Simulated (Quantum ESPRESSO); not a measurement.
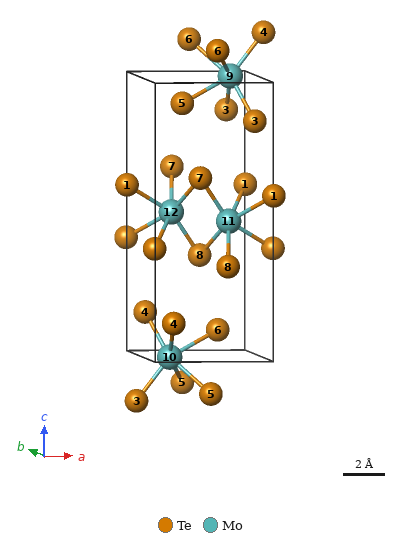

**Figure 1.** The structure (ball-and-stick view of the cell of the calculation, seen slightly off an axis; bonded neighbours outside the cell are drawn too; atoms are numbered from 1 in the order of the input).

# MoTe2: single-point calculation (part 1 of 3)

- system: MoTe2 (P2₁/m, 12 atoms in the cell)
- method: Kohn-Sham DFT of a periodic cell, PBE, SSSP 1.3 efficiency PBE, no spin polarisation (Quantum ESPRESSO 7.5)

The structure derives from an entry of the Crystallography Open Database.

The input:
```
&CONTROL
  calculation = 'scf'
  prefix = 'pwscf'
  outdir = './tmp'
  pseudo_dir = './pseudo'
  tprnfor = .true.
  tstress = .true.
  disk_io = 'low'
/
&SYSTEM
  ibrav = 0
  nat = 12
  ntyp = 2
  ecutwfc = 60
  ecutrho = 440
  nbnd = 67
  occupations = 'smearing'
  smearing = 'fd'
  degauss = 0.00367493
/
&ELECTRONS
  conv_thr = 2.4d-09
  electron_maxstep = 120
  mixing_beta = 0.5
/
ATOMIC_SPECIES
Te   127.6000 Te_pbe_v1.uspp.F.UPF
Mo    95.9500 Mo_ONCV_PBE-1.0.oncvpsp.upf
CELL_PARAMETERS angstrom
   6.3300000000    0.0000000000    0.0000000000
   0.0000000000    3.4690000000    0.0000000000
  -0.9467947088    0.0000000000   13.8276237937
ATOMIC_POSITIONS crystal
Te     0.9437000000    0.7500000000    0.6045000000
Te     0.0563000000    0.2500000000    0.3955000000
Te     0.9030000000    0.2500000000    0.8514000000
Te     0.0970000000    0.7500000000    0.1486000000
Te     0.4112000000    0.7500000000    0.8955000000
Te     0.5888000000    0.2500000000    0.1045000000
Te     0.4432000000    0.2500000000    0.6484000000
Te     0.5568000000    0.7500000000    0.3516000000
Mo     0.8167000000    0.7500000000    0.9926000000
Mo     0.1833000000    0.2500000000    0.0074000000
Mo     0.6819000000    0.2500000000    0.4934000000
Mo     0.3181000000    0.7500000000    0.5066000000
K_POINTS automatic
4 8 2 0 0 0
```

File pp_density.in:
```
&INPUTPP
  prefix = 'pwscf'
  outdir = './tmp'
  filplot = 'density.dat'
  plot_num = 0
/
&PLOT
  nfile = 1
  filepp(1) = 'density.dat'
  iflag = 3
  output_format = 6
  fileout = 'density.cube'
/
```

File pp_potential.in:
```
&INPUTPP
  prefix = 'pwscf'
  outdir = './tmp'
  filplot = 'potential.dat'
  plot_num = 11
/
&PLOT
  nfile = 1
  filepp(1) = 'potential.dat'
  iflag = 3
  output_format = 6
  fileout = 'potential.cube'
/
```

Launch command:
```bash
OMP_NUM_THREADS=1 mpirun -n 2 pw.x -nk 2 -in pw.in > pw.out
OMP_NUM_THREADS=1 mpirun -n 1 pp.x -in pp_density.in > pp_density.out
OMP_NUM_THREADS=1 mpirun -n 1 pp.x -in pp_potential.in > pp_potential.out
```

What the program printed:
```
This program is part of the open-source Quantum ESPRESSO suite
     for quantum simulation of materials; please cite
         "P. Giannozzi et al., J. Phys.:Condens. Matter 21 395502 (2009);
         "P. Giannozzi et al., J. Phys.:Condens. Matter 29 465901 (2017);
         "P. Giannozzi et al., J. Chem. Phys. 152 154105 (2020);
          URL
     in publications or presentations arising from this work. More details at

     Message from routine setup:
     using ibrav=0 with symmetry is DISCOURAGED, use correct ibrav instead

     K-points division:     npool     =       2
     Subspace diagonalization in iterative solution of the eigenvalue problem:
     a serial algorithm will be used

     G-vector sticks info
     --------------------
     sticks:   dense  smooth     PW     G-vecs:    dense   smooth      PW
     Sum        2741    1499    431               319345   128693   19847

     Using Slab Decomposition

     bravais-lattice index     =            0
     lattice parameter (alat)  =      11.9620  a.u.
     unit-cell volume          =    2049.0482 (a.u.)^3
     number of atoms/cell      =           12
     number of atomic types    =            2
     number of electrons       =       104.00
     number of Kohn-Sham states=           67
     kinetic-energy cutoff     =      60.0000  Ry
     charge density cutoff     =     440.0000  Ry
     scf convergence threshold =      2.4E-09
     mixing beta               =       0.5000
     number of iterations used =            8  plain     mixing
     Exchange-correlation= PBE
                           (   1   4   3   4   0   0   0)

     celldm(1)=  11.961966  celldm(2)=   0.000000  celldm(3)=   0.000000
     celldm(4)=   0.000000  celldm(5)=   0.000000  celldm(6)=   0.000000

     crystal axes: (cart. coord. in units of alat)
               a(1) = (   1.000000   0.000000   0.000000 )
               a(2) = (   0.000000   0.548025   0.000000 )
               a(3) = (  -0.149573   0.000000   2.184459 )

     reciprocal axes: (cart. coord. in units 2 pi/alat)
               b(1) = (  1.000000 -0.000000  0.068471 )
               b(2) = (  0.000000  1.824733 -0.000000 )
               b(3) = (  0.000000  0.000000  0.457779 )

     PseudoPot. # 1 for Te read from file:
     Te_pbe_v1.uspp.F.UPF
     Pseudo is Ultrasoft + core correction, Zval =  6.0
     Generated by new atomic code, or converted to UPF format
     Using radial grid of  891 points,  5 beta functions with:
                l(1) =   0
                l(2) =   0
                l(3) =   1
                l(4) =   1
                l(5) =   2
     Q(r) pseudized with  6 coefficients,  rinner =    1.800   1.800   1.800
                                                       1.800   1.800

     PseudoPot. # 2 for Mo read from file:
     Mo_ONCV_PBE-1.0.oncvpsp.upf
     Pseudo is Norm-conserving, Zval = 14.0
     Generated using ONCVPSP code by D. R. Hamann
     Using radial grid of 1526 points,  6 beta functions with:
                l(1) =   0
                l(2) =   0
                l(3) =   1
                l(4) =   1
                l(5) =   2
                l(6) =   2

     atomic species   valence    mass     pseudopotential
     Te                6.00   127.60000     Te( 1.00)
     Mo               14.00    95.95000     Mo( 1.00)

      4 Sym. Ops., with inversion, found ( 2 have fractional translation)

   Cartesian axes

     site n.     atom                  positions (alat units)
         1        Te     tau(   1) = (   0.8532833   0.4110190   1.3205053  )
         2        Te     tau(   2) = (  -0.0028560   0.1370063   0.8639534  )
         3        Te     tau(   3) = (   0.7756539   0.1370063   1.8598482  )
         4        Te     tau(   4) = (   0.0747735   0.4110190   0.3246106  )
         5        Te     tau(   5) = (   0.2772577   0.4110190   1.9561828  )
         6        Te     tau(   6) = (   0.5731697   0.1370063   0.2282759  )
         7        Te     tau(   7) = (   0.3462171   0.1370063   1.4164030  )
         8        Te     tau(   8) = (   0.5042103   0.4110190   0.7680557  )
         9        Mo     tau(   9) = (   0.6682342   0.4110190   2.1682937  )
        10        Mo     tau(  10) = (   0.1821932   0.1370063   0.0161650  )
        11        Mo     tau(  11) = (   0.6081009   0.1370063   1.0778119  )
        12        Mo     tau(  12) = (   0.2423265   0.4110190   1.1066468  )

     number of k points=    30  Fermi-Dirac smearing, width (Ry)=  0.0037
                       cart. coord. in units 2pi/alat
        k(    1) = (   0.0000000   0.0000000   0.0000000), wk =   0.0312500
        k(    2) = (   0.0000000   0.0000000  -0.2288897), wk =   0.0312500
        k(    3) = (   0.0000000   0.2280917   0.0000000), wk =   0.0625000
        k(    4) = (   0.0000000   0.2280917  -0.2288897), wk =   0.0625000
        k(    5) = (   0.0000000   0.4561833   0.0000000), wk =   0.0625000
        k(    6) = (   0.0000000   0.4561833  -0.2288897), wk =   0.0625000
        k(    7) = (   0.0000000   0.6842750   0.0000000), wk =   0.0625000
        k(    8) = (   0.0000000   0.6842750  -0.2288897), wk =   0.0625000
        k(    9) = (   0.0000000  -0.9123667   0.0000000), wk =   0.0312500
        k(   10) = (   0.0000000  -0.9123667  -0.2288897), wk =   0.0312500
        k(   11) = (   0.2500000   0.0000000   0.0171178), wk =   0.0625000
        k(   12) = (   0.2500000   0.0000000  -0.2117718), wk =   0.0625000
        k(   13) = (   0.2500000   0.2280917   0.0171178), wk =   0.1250000
        k(   14) = (   0.2500000   0.2280917  -0.2117718), wk =   0.1250000
        k(   15) = (   0.2500000   0.4561833   0.0171178), wk =   0.1250000
        k(   16) = (   0.2500000   0.4561833  -0.2117718), wk =   0.1250000
        k(   17) = (   0.2500000   0.6842750   0.0171178), wk =   0.1250000
        k(   18) = (   0.2500000   0.6842750  -0.2117718), wk =   0.1250000
        k(   19) = (   0.2500000  -0.9123667   0.0171178), wk =   0.0625000
        k(   20) = (   0.2500000  -0.9123667  -0.2117718), wk =   0.0625000
        k(   21) = (  -0.5000000   0.0000000  -0.0342356), wk =   0.0312500
        k(   22) = (  -0.5000000   0.0000000  -0.2631253), wk =   0.0312500
        k(   23) = (  -0.5000000   0.2280917  -0.0342356), wk =   0.0625000
        k(   24) = (  -0.5000000   0.2280917  -0.2631253), wk =   0.0625000
        k(   25) = (  -0.5000000   0.4561833  -0.0342356), wk =   0.0625000
        k(   26) = (  -0.5000000   0.4561833  -0.2631253), wk =   0.0625000
        k(   27) = (  -0.5000000   0.6842750  -0.0342356), wk =   0.0625000
        k(   28) = (  -0.5000000   0.6842750  -0.2631253), wk =   0.0625000
        k(   29) = (  -0.5000000  -0.9123667  -0.0342356), wk =   0.0312500
        k(   30) = (  -0.5000000  -0.9123667  -0.2631253), wk =   0.0312500

     Dense  grid:   319345 G-vectors     FFT dimensions: (  80,  48, 180)

     Smooth grid:   128693 G-vectors     FFT dimensions: (  60,  36, 135)

     Initial potential from superposition of free atoms

     starting charge     103.9943, renormalised to     104.0000
     Starting wfcs are   72 randomized atomic wfcs

     Self-consistent Calculation

     iteration #  1     ecut=    60.00 Ry     beta= 0.50
     Davidson diagonalization with overlap
     ethr =  1.00E-02,  avg # of iterations =  2.0

     total energy              =    -758.67011485 Ry
     estimated scf accuracy    <       3.57928933 Ry

     iteration #  2     ecut=    60.00 Ry     beta= 0.50
     Davidson diagonalization with overlap
     ethr =  3.44E-03,  avg # of iterations =  3.3

     total energy              =    -758.68904497 Ry
     estimated scf accuracy    <      23.09484295 Ry

     iteration #  3     ecut=    60.00 Ry     beta= 0.50
     Davidson diagonalization with overlap
     ethr =  3.44E-03,  avg # of iterations =  3.3

     total energy              =    -760.72798449 Ry
     estimated scf accuracy    <       0.52787137 Ry

     iteration #  4     ecut=    60.00 Ry     beta= 0.50
     Davidson diagonalization with overlap
     ethr =  5.08E-04,  avg # of iterations =  4.5

     total energy              =    -760.76740512 Ry
     estimated scf accuracy    <       0.21691579 Ry

     iteration #  5     ecut=    60.00 Ry     beta= 0.50
     Davidson diagonalization with overlap
     ethr =  2.09E-04,  avg # of iterations =  4.8

     total energy              =    -760.73317833 Ry
     estimated scf accuracy    <       0.85122094 Ry

     iteration #  6     ecut=    60.00 Ry     beta= 0.50
     Davidson diagonalization with overlap
     ethr =  2.09E-04,  avg # of iterations =  1.5

     total energy              =    -760.75459469 Ry
     estimated scf accuracy    <       0.17588479 Ry

     iteration #  7     ecut=    60.00 Ry     beta= 0.50
     Davidson diagonalization with overlap
     ethr =  1.69E-04,  avg # of iterations =  1.0

     total energy              =    -760.75740311 Ry
     estimated scf accuracy    <       0.03169787 Ry

     iteration #  8     ecut=    60.00 Ry     beta= 0.50
     Davidson diagonalization with overlap
     ethr =  3.05E-05,  avg # of iterations =  4.1

     total energy              =    -760.75956377 Ry
     estimated scf accuracy    <       0.00458974 Ry

     iteration #  9     ecut=    60.00 Ry     beta= 0.50
     Davidson diagonalization with overlap
     ethr =  4.41E-06,  avg # of iterations =  7.2

     total energy              =    -760.75983631 Ry
     estimated scf accuracy    <       0.00109507 Ry

     iteration # 10     ecut=    60.00 Ry     beta= 0.50
     Davidson diagonalization with overlap
     ethr =  1.05E-06,  avg # of iterations =  2.6

     total energy              =    -760.75999744 Ry
     estimated scf accuracy    <       0.00008882 Ry

     iteration # 11     ecut=    60.00 Ry     beta= 0.50
     Davidson diagonalization with overlap
     ethr =  8.54E-08,  avg # of iterations =  3.9

     total energy              =    -760.76000820 Ry
     estimated scf accuracy    <       0.00004843 Ry

     iteration # 12     ecut=    60.00 Ry     beta= 0.50
     Davidson diagonalization with overlap
     ethr =  4.66E-08,  avg # of iterations =  1.0

     total energy              =    -760.76000852 Ry
     estimated scf accuracy    <       0.00000868 Ry

     iteration # 13     ecut=    60.00 Ry     beta= 0.50
     Davidson diagonalization with overlap
     ethr =  8.34E-09,  avg # of iterations =  2.2

     total energy              =    -760.76000998 Ry
     estimated scf accuracy    <       0.00000017 Ry

     iteration # 14     ecut=    60.00 Ry     beta= 0.50
     Davidson diagonalization with overlap
     ethr =  1.65E-10,  avg # of iterations =  5.0

     total energy              =    -760.76001013 Ry
     estimated scf accuracy    <       0.00000003 Ry

     iteration # 15     ecut=    60.00 Ry     beta= 0.50
     Davidson diagonalization with overlap
     ethr =  3.19E-11,  avg # of iterations =  2.1

     End of self-consistent calculation

          k = 0.0000 0.0000 0.0000 ( 16071 PWs)   bands (ev):

   -51.0022 -50.9763 -50.9453 -50.9181 -25.2478 -25.2252 -25.1842 -25.1594
   -25.1506 -25.1244 -25.0244 -25.0144 -24.9959 -24.9858 -24.8422 -24.8137
    -3.1089  -2.7902  -2.2003  -1.6853  -1.2538  -1.0556  -1.0554  -0.8092
     4.1415   4.3107   4.4414   5.0049   5.4511   5.5962   5.8353   5.9809
     6.6071   7.5118   7.5121   7.5980   7.6128   7.6523   7.7680   8.1108
     8.2639   8.2882   8.7026   8.8470   9.1613   9.3905   9.4966   9.6432
     9.6875  10.0137  10.2000  10.2426  10.5607  10.8026  11.0268  11.1231
    11.2016  11.8827  12.1401  12.1412  12.3592  12.7866  13.0655  13.0769
    13.2666  13.4117  13.5526

          k = 0.0000 0.0000-0.2289 ( 16040 PWs)   bands (ev):

   -51.0022 -50.9763 -50.9453 -50.9181 -25.2478 -25.2252 -25.1842 -25.1594
   -25.1506 -25.1244 -25.0244 -25.0144 -24.9959 -24.9858 -24.8422 -24.8137
    -3.0032  -2.9669  -1.9209  -1.8927  -1.2311  -1.2162  -0.8756  -0.8556
     4.2410   4.2901   4.7261   4.7626   5.1733   5.3002   5.9786   6.1908
     7.0629   7.2086   7.5424   7.5640   7.6165   7.6489   7.8772   7.9268
     8.2314   8.3913   8.6597   8.7506   9.3129   9.3482   9.4246   9.4784
    10.0607  10.1004  10.1111  10.1141  10.5709  10.6851  11.0452  11.1078
    11.5805  11.8113  12.1153  12.1897  12.2257  12.2415  13.3374  13.3434
    13.3706  13.3985  13.4652

          k = 0.0000 0.2281 0.0000 ( 16050 PWs)   bands (ev):

   -50.9991 -50.9733 -50.9466 -50.9195 -25.2483 -25.2257 -25.2049 -25.1804
   -25.1437 -25.1173 -25.0481 -25.0198 -24.9977 -24.9689 -24.8438 -24.8152
    -2.9324  -2.6152  -2.0803  -1.5817  -1.1650  -0.9810  -0.9386  -0.7029
     4.3224   4.4979   4.6116   5.1040   5.4869   5.7943   5.9353   5.9758
     6.5322   7.0795   7.2030   7.2988   7.4339   7.6819   7.7907   7.8171
     8.2214   8.2979   8.3021   8.7462   8.9262   9.1505   9.1890   9.1919
     9.5227   9.8560   9.8633  10.0323  10.1334  10.3713  11.2474  11.3699
    11.4045  11.8649  11.9685  12.0252  12.1926  12.2633  12.4146  12.5842
    12.8296  13.2706  13.2810

          k = 0.0000 0.2281-0.2289 ( 16052 PWs)   bands (ev):

   -50.9991 -50.9733 -50.9466 -50.9195 -25.2483 -25.2257 -25.2049 -25.1804
   -25.1437 -25.1173 -25.0481 -25.0198 -24.9977 -24.9689 -24.8438 -24.8152
    -2.8286  -2.7925  -1.8079  -1.7802  -1.1387  -1.1206  -0.7776  -0.7541
     4.4204   4.4573   4.8847   4.9208   5.2944   5.3648   6.0697   6.2008
     6.9759   7.0073   7.1821   7.2395   7.4147   7.5044   7.7754   7.8300
     8.1780   8.2625   8.5178   8.5514   9.0653   9.0722   9.1736   9.1749
     9.6679   9.6843  10.0339  10.0480  10.1795  10.1822  11.2681  11.3897
    11.6677  11.8265  11.8965  11.9080  12.2093  12.2211  12.4429  12.5114
    12.9079  12.9128  13.4570

          k = 0.0000 0.4562 0.0000 ( 16108 PWs)   bands (ev):

   -50.9909 -50.9649 -50.9507 -50.9237 -25.2573 -25.2480 -25.2346 -25.2238
   -25.1297 -25.1031 -25.0757 -25.0476 -24.9770 -24.9480 -24.8538 -24.8250
    -2.4268  -2.1184  -1.7470  -1.3033  -0.9416  -0.8075  -0.6517  -0.4653
     4.8032   4.8997   4.9784   5.2563   5.6034   5.8349   5.9615   6.1058
     6.2371   6.4532   6.4735   6.9167   7.0343   7.1384   7.1802   7.4890
     7.7336   7.9987   8.0734   8.1137   8.3309   8.3335   8.6170   8.7100
     8.9569   9.3798   9.4991   9.8996  10.0675  10.4192  10.9961  11.2117
    11.4592  11.5997  11.6087  11.9002  12.1165  12.2233  12.3698  12.4689
    13.0452  13.0834  13.2765

          k = 0.0000 0.4562-0.2289 ( 16090 PWs)   bands (ev):

   -50.9909 -50.9649 -50.9507 -50.9237 -25.2573 -25.2480 -25.2346 -25.2238
   -25.1297 -25.1031 -25.0757 -25.0476 -24.9770 -24.9480 -24.8538 -24.8250
    -2.3306  -2.2955  -1.4977  -1.4718  -0.9152  -0.8905  -0.5467  -0.5151
     4.8148   4.8456   5.2425   5.2442   5.4814   5.5890   5.9508   6.0097
     6.3412   6.5126   6.7344   6.7457   7.1196   7.1439   7.2294   7.3429
     7.8429   7.9148   8.1009   8.1902   8.2489   8.2711   8.6738   8.6856
     9.0781   9.0921   9.7640   9.7777  10.2000  10.2791  11.0964  11.1013
    11.4225  11.4923  11.9062  11.9884  12.1551  12.1987  12.2810  12.2920
    13.0835  13.1462  13.3268

          k = 0.0000 0.6843 0.0000 ( 16122 PWs)   bands (ev):

   -50.9796 -50.9578 -50.9534 -50.9311 -25.2849 -25.2799 -25.2611 -25.2568
   -25.1138 -25.0907 -25.0869 -25.0631 -24.9487 -24.9197 -24.8778 -24.8489
    -1.6813  -1.4028  -1.2959  -0.9556  -0.7248  -0.6834  -0.4449  -0.3810
     4.9596   5.0218   5.0262   5.1035   5.1951   5.3137   5.9321   5.9913
     6.1523   6.2290   6.3452   6.6132   6.6489   6.6760   6.8673   6.8750
     7.3315   7.5964   7.8493   7.8963   7.9599   8.1683   8.2829   8.4109
     8.7164   8.9881   9.1343   9.1825  10.6589  10.9318  11.0811  11.1256
    11.4246  11.4751  11.5130  11.6965  11.9477  12.0493  12.1339  12.6489
    13.1643  13.2033  13.8362

          k = 0.0000 0.6843-0.2289 ( 16118 PWs)   bands (ev):

   -50.9796 -50.9578 -50.9534 -50.9311 -25.2849 -25.2799 -25.2611 -25.2568
   -25.1138 -25.0907 -25.0869 -25.0631 -24.9487 -24.9197 -24.8778 -24.8489
    -1.6066  -1.5751  -1.0888  -1.0678  -0.7208  -0.6908  -0.4296  -0.3902
     4.9425   4.9955   5.0321   5.0543   5.2738   5.3592   5.9606   5.9734
     6.1774   6.2696   6.3249   6.3956   6.6510   6.6658   6.8179   7.0568
     7.3641   7.4907   7.8509   7.9084   8.1010   8.1271   8.3587   8.3857
     8.7924   8.8337   9.1375   9.1581  10.7304  10.8062  11.0470  11.1245
    11.3394  11.3611  11.7275  11.7526  11.8992  11.9228  12.4795  12.5118
    13.3815  13.4134  13.6128

          k = 0.0000-0.9124 0.0000 ( 16108 PWs)   bands (ev):

   -50.9678 -50.9678 -50.9413 -50.9413 -25.2959 -25.2959 -25.2724 -25.2724
   -25.1005 -25.1005 -25.0734 -25.0734 -24.9127 -24.9127 -24.8838 -24.8838
    -1.0172  -1.0172  -0.7755  -0.7755  -0.7120  -0.7120  -0.6303  -0.6303
     4.9270   4.9270   4.9625   4.9625   5.1683   5.1683   5.3207   5.3207
     6.0799   6.0799   6.2178   6.2178   7.1250   7.1250   7.1936   7.1936
     7.3862   7.3862   7.5309   7.5309   8.1600   8.1600   8.4052   8.4052
     8.6049   8.6049   8.6553   8.6553  11.1223  11.1223  11.2665  11.2665
    11.3497  11.3497  11.5434  11.5434  11.7957  11.7957  12.4339  12.4339
    13.5780  13.5783  13.6362

          k = 0.0000-0.9124-0.2289 ( 16120 PWs)   bands (ev):

   -50.9678 -50.9678 -50.9413 -50.9413 -25.2959 -25.2959 -25.2724 -25.2724
   -25.1005 -25.1005 -25.0734 -25.0734 -24.9127 -24.9127 -24.8838 -24.8838
    -1.0161  -1.0161  -0.7825  -0.7825  -0.7043  -0.7043  -0.6321  -0.6321
     4.9254   4.9254   4.9974   4.9974   5.1253   5.1253   5.3227   5.3227
     6.0664   6.0664   6.2722   6.2722   7.0122   7.0122   7.1408   7.1408
     7.4284   7.4284   7.6238   7.6238   8.2589   8.2589   8.3530   8.3530
     8.5765   8.5765   8.6542   8.6542  11.1037  11.1037  11.2612  11.2612
    11.3724  11.3724  11.5785  11.5785  11.6701  11.6701  12.3349  12.3349
    13.5459  13.5459  14.0221

          k = 0.2500 0.0000 0.0171 ( 16039 PWs)   bands (ev):
```

The PBE single point behind this (12 atoms in its input) took 8.2 min of wall time on 2 MPI ranks of Arm Neoverse V2. The host was shared, so the time is rough.
